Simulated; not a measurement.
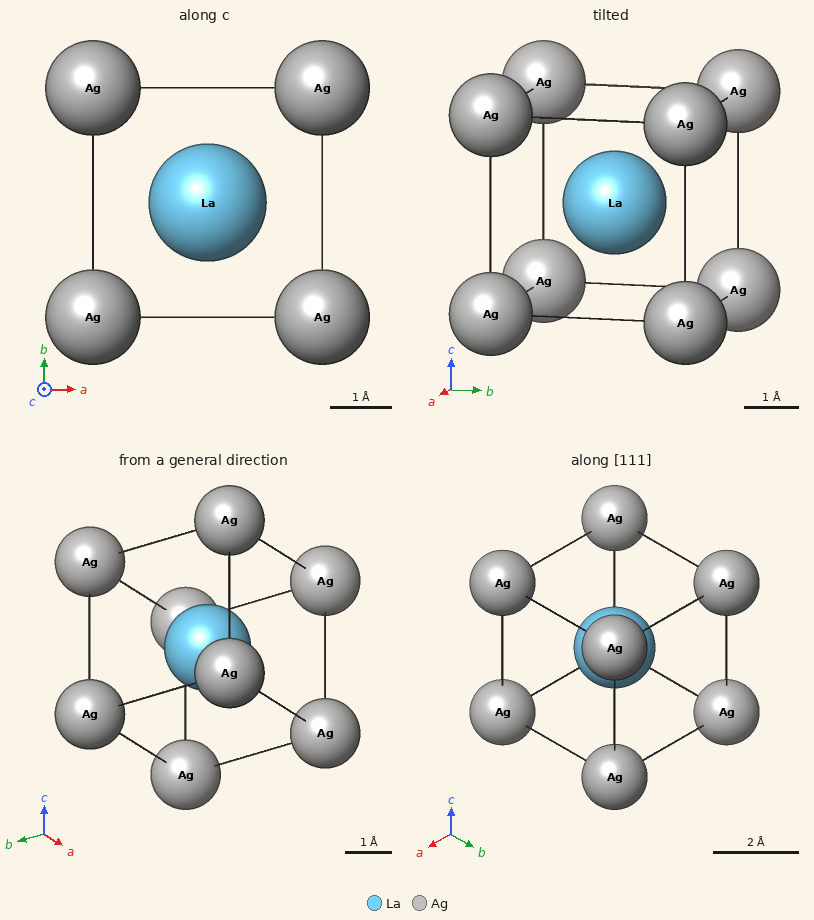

Crystal structure, spheres-only style, seen along the c axis, slightly off an axis, from a general direction and along [111]. The conventional unit cell is outlined; an atom on or near a face, edge or corner is repeated at each equivalent position.

> Determine the stoichiometry.

LaAg. The cell holds 1 La, 1 Ag, counting shared atoms by their share.

> To which lattice type does it belong?

Primitive cubic.

> What is the Hermann-Mauguin symbol of the space group?

Pm-3m (No. 221), with La on 1b and Ag on 1a.

The model was built from a structure as deposited in the Crystallography Open Database. Earlier steps of the study may have refined or changed the cell and positions. It went into a calculation with the program.

The run behind this (2 atoms in its input) took 14 s of wall time on one thread (processor not recorded). The program was a development build.
